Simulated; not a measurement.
System: SrC₂, space group C2/c (No. 15).

Starting cell:
```xyz
6
Lattice="3.4760 -2.1873 -0.0004 3.4760 2.1873 -0.0004 -2.3501 0.0000 7.3639" Properties=species:S:1:pos:R:3 pbc="T T T"
Sr    1.7134    1.4224    5.5225
Sr    2.8885   -1.4224    1.8405
C     0.6055   -0.6398    4.1156
C     2.8213   -0.6398    6.9293
C     1.7806    0.6398    0.4337
C     3.9964    0.6398    3.2474
```

Method: Born effective charges by linear response at the zone centre, in units of the proton charge, Cartesian axes of the given cell; DFT, PBEsol, plane waves, PAW. Level: PBEsol, no spin polarisation.

```
            setting   value
periodic directions       3
         potentials     PAW
        wave cutoff  420 eV
             k mesh   6×6×4
```

Describe the result: the mean Born effective charge of each atom. The cases: Sr 1; Sr 2; C 1; C 2; C 3; C 4.

Sr 1 and Sr 2 share the largest size, 2.34 e, and the charges add up to 0.00 e. The diagonal components of each atom differ by at most 0.03 e.

```csv
atom,mean Born effective charge (e),Born charge xx (e),Born charge zz (e)
Sr 1,2.34,2.347,2.351
Sr 2,2.34,2.347,2.351
C 1,-1.17,-1.174,-1.175
C 2,-1.17,-1.174,-1.175
C 3,-1.17,-1.174,-1.175
C 4,-1.17,-1.174,-1.175
```

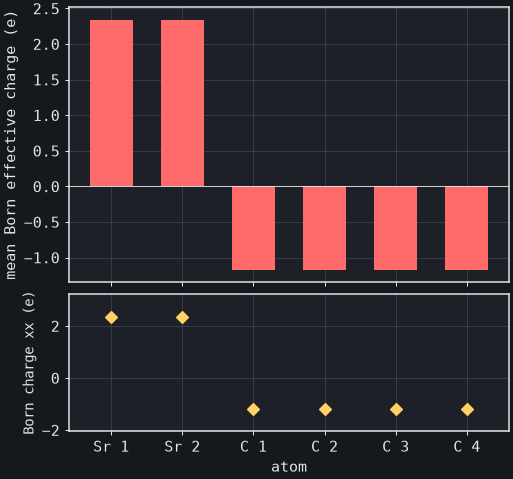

The PBEsol phonon run behind this took 82 s of wall time on 4 threads of Arm Neoverse V1, with a peak memory of 1.1 GiB. The command was `dft run input.yaml --threads 4 --pin off --max-ram 5529MiB --backend cpu --events-out ev --progress --plain --runs-dir out`. The host was shared with other jobs. The program was a development build.
